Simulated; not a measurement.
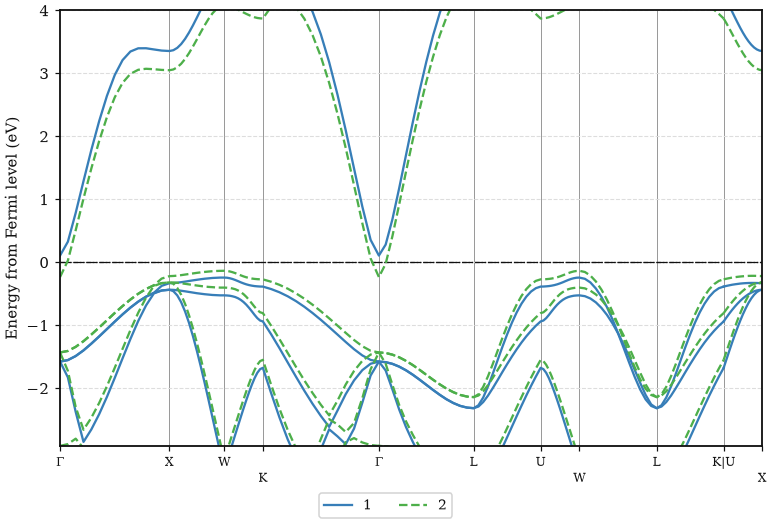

Band structures of fluorite-type SnO2, space group Fm-3m, 3 atoms in the primitive cell (cubic a = 5.148 Å), by two methods on the same cell. Each is counted from its own Fermi level.

> Which curve is which? The methods: RPBE, r2SCAN.

1 is r2SCAN; 2 is RPBE. r2SCAN gives a gap of 0.35 eV along the path and RPBE gives a metal.

Settings. r2SCAN: built-in PAW, no spin polarisation, no spin-orbit coupling, 9×9×9 k mesh, 500 eV cutoff, Fermi-Dirac smearing of 0.05 eV. RPBE: built-in PAW, no spin polarisation, no spin-orbit coupling, 9×9×9 k mesh, 420 eV cutoff, Fermi-Dirac smearing of 0.05 eV.

The cell is at 4 GPa in RPBE and −10 GPa in r2SCAN. The PAW data sets were made with another functional. The usual form of SnO2 is rutile. RPBE: the bands overlap only a little at an even electron count, and semilocal functionals can close small gaps, so the real material need not be a metal. LDA, GGA and most meta-GGA functionals understate gaps.

Wall time of the runs with 3 atoms in the input: RPBE band structure, 1.5 s; r2SCAN band structure, 3.4 s. They ran on 2 threads of Arm Neoverse V2. The times give a sense of scale, and aren't a controlled comparison. The hosts were shared, so the times are rough. The program was a development build.
